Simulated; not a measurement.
```
CELL_PARAMETERS angstrom
5.18318 0.00000 0.00000
0.59076 7.75360 0.00000
1.42794 3.33984 7.41498
ATOMIC_POSITIONS crystal
Pd 0.00000 0.00000 0.00000
Se 0.03254 0.52420 0.75068
Se 0.96746 0.47580 0.24932
Se 0.15007 0.74846 0.26340
Se 0.14945 0.23393 0.48313
Se 0.85055 0.76607 0.51687
Se 0.84993 0.25154 0.73660
Br 0.33671 0.87875 0.82262
Br 0.66329 0.12125 0.17738
```

Space group P-1; not relaxed (largest force 0.4 eV/Å). The cell comes from a database of computed structures, not from a measurement.

All numbers below come from DFT r2SCAN, scalar-relativistic, plane waves, PAW.

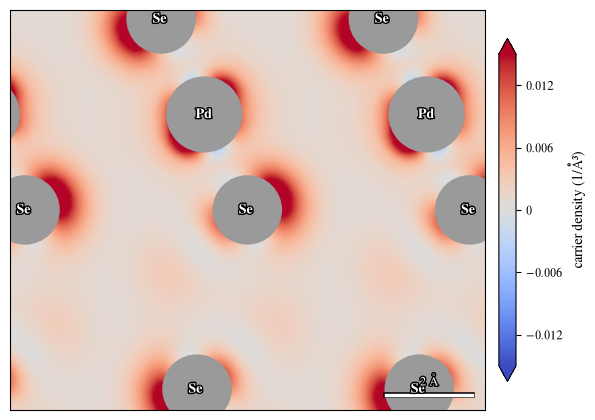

PdSe$_{6}$Br$_{2}$. Where the hole sits when 1 electron is taken from the 9-atom cell of the calculation (uniform compensating background, atoms fixed); the change of density for each carrier, counted positive where the carrier is: a map on the (011) plane of the conventional cell, with grey discs over the atomic cores. Cores are masked to 0.9 Å (Pd), 0.8 Å (Se) and 0.8 Å (Br).

In a PAW calculation such maps are meaningful between the atoms, not at the nuclei.

**Describe the change of density.**

Summed over atomic cells sized by the Bader volumes, the hole divides as Se about 70 %, Br about 20 % and Pd little; these cells fill 10 % (Pd), 65 % (Se) and 25 % (Br) of the volume, so no element is strongly preferred.
Over the whole cell, outside the cores, it is densest at the edge of the masked core of Se.
The counter-flow of charge adds up to under 0.1 e for each carrier.
These are shares of the net change, screening included; the states that take the carrier can be more concentrated.
This is very heavy doping, far beyond the dilute limit.

Run times: 79 s (hole) and 81 s (base cell), on 2 threads of AMD EPYC 9R45 96-Core Processor (Zen 5), on a shared host.
